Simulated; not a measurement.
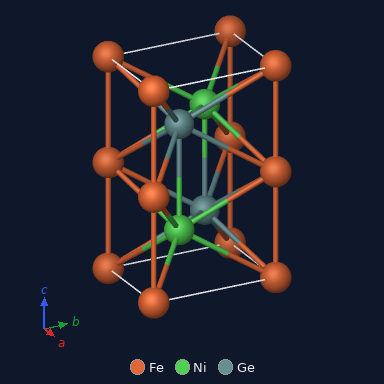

System: FeNiGe, space group P6_3/mmc (No. 194). The picture shows the cell.

The given structure:
```
CELL_PARAMETERS angstrom
4.06887 0.00000 0.00000
-2.03443 3.52374 0.00000
0.00000 0.00000 5.08328
ATOMIC_POSITIONS crystal
Fe 0.00000 0.00000 0.50000
Fe 0.00000 0.00000 0.00000
Ni 0.66667 0.33333 0.25000
Ni 0.33333 0.66667 0.75000
Ge 0.66667 0.33333 0.75000
Ge 0.33333 0.66667 0.25000
```

Input of one of the runs behind the figure:
```
crystal:
  lattice:
    - [4.0688679772, 0.0, 0.0]
    - [-2.0344339886, 3.5237430329, 0.0]
    - [0.0, 0.0, 5.083279]
  atoms:
    - { symbol: Fe, position: [0.0, 0.0, 0.5], spin: 4.0 }
    - { symbol: Fe, position: [0.0, 0.0, 0.0], spin: 4.0 }
    - { symbol: Ni, position: [0.6666666667, 0.3333333333, 0.25] }
    - { symbol: Ni, position: [0.3333333333, 0.6666666667, 0.75] }
    - { symbol: Ge, position: [0.6666666667, 0.3333333333, 0.75] }
    - { symbol: Ge, position: [0.3333333333, 0.6666666667, 0.25] }
basis:
  ecutwfc: 420
kpoints:
  mp_grid: { grid: [12, 12, 8] }
hamiltonian:
  xc: pbe
scf:
  occupations: { method: gaussian, width: 0.1 }
  lower_state_search: "off"
output:
  forces: true
  stress: true
  eigenvalues: true
  populations: true
magnetization:
  spin_polarized: true
relax:
  adjacent_minimum: "off"
  f_tol: 0.01
  max_steps: 60
  cell: { stress_tol: 0.05 }
```

Command:
```bash
dft run input.yaml --threads 2 --pin off --max-ram 4096MiB --backend cpu --events-out ev --progress --plain --runs-dir out
```

Calculation: several magnetic starts of one crystal ranked with cell and atoms relaxed in each order, signs over the magnetic atoms (u up, d down); plane-wave DFT of a periodic cell. Level: PBE.

| setting | value |
| --- | --- |
| cell charge | 0 e |
| exact exchange fraction | 0 |
| potentials | PAW default |
| wave cutoff | 420 eV |
| k mesh | 12x12x8 |
| occupation rule | Gaussian |
| occupation width | 0.1 eV |

Key: 1 = non-magnetic; 2 = ferromagnetic; 3 = antiferromagnetic (signs ud).

Describe the result: the energy above the lowest of each magnetic start.

Among these starts the lowest is no. 2; the next, no. 3, is 56.5 meV/atom higher.

| magnetic start | energy above the lowest (meV/atom) | largest site moment (μB) | final order |
| --- | --- | --- | --- |
| no. 1 | 92.8 | 0.000 | non-magnetic |
| no. 2 | 0.0 | 2.361 | ferromagnetic |
| no. 3 | 56.5 | 2.139 | antiferromagnetic |

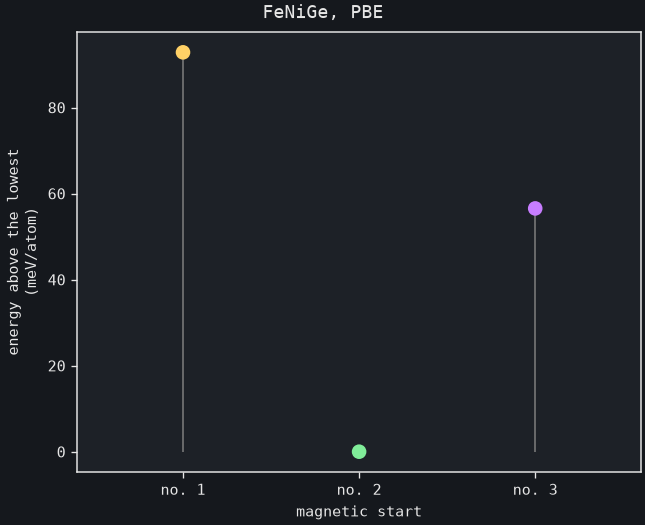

Time and hardware: 3 timed runs behind this (PBE cell relaxation; inputs of 6 atoms) took 2.2 to 8.1 min of wall time each, on 2 threads (processor not recorded). The program was a development build.
